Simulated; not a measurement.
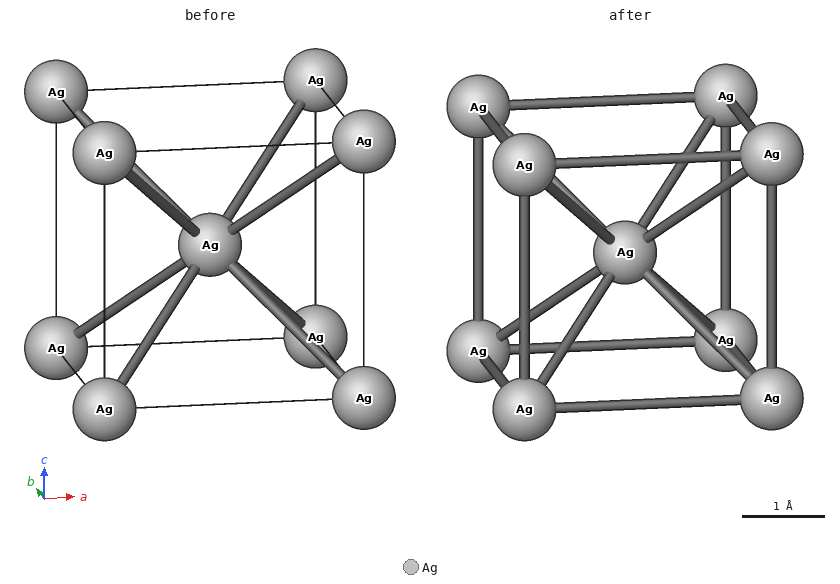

Left: a crystal of Ag (set up in Im-3m). Right: the same structure after one change, at the same scale. Style: ball-and-stick. Shown: the conventional cell (2 times the calculation's cell), slightly off an axis. Lengths and directions refer to the drawn axes.

Theory: DFT PBEsol, scalar-relativistic, plane waves, PAW. Settings: plane-wave cutoff 420 eV; occupations gaussian; smearing width 0.1 eV; no spin polarisation. The k-mesh is chosen for each cell (18×18×18, 20×20×20).

The crystal is put under a hydrostatic pressure of 25 GPa. Cell and atoms are relaxed at that pressure.

**And its effect?**

Energy change: +148 meV per atom. (The two runs use different k-meshes.) Pressure: 0.0 GPa before, 25.0 GPa after. The drawn cell changes as follows: a = b = c 3.225 → 3.074 Å (−4.7 %); the volume changes by −13.4 %. The atoms keep their places relative to the cell (all moves are under 0.005 Å). Among the bonded contacts that change: Ag–Ag 3.225 → 3.074 Å, Ag–Ag 2.793 → 2.662 Å. The space group stays Im-3m (No. 229).

Run times: of two of the runs behind this, the shorter took 6.2 s of wall time and the longer 18 s, on one thread of Arm Neoverse V1 or Intel Xeon 6975P-C (Granite Rapids). Of these: PBEsol cell relaxation, 18 s. The hosts were shared, so the times are rough. The program was a development build.
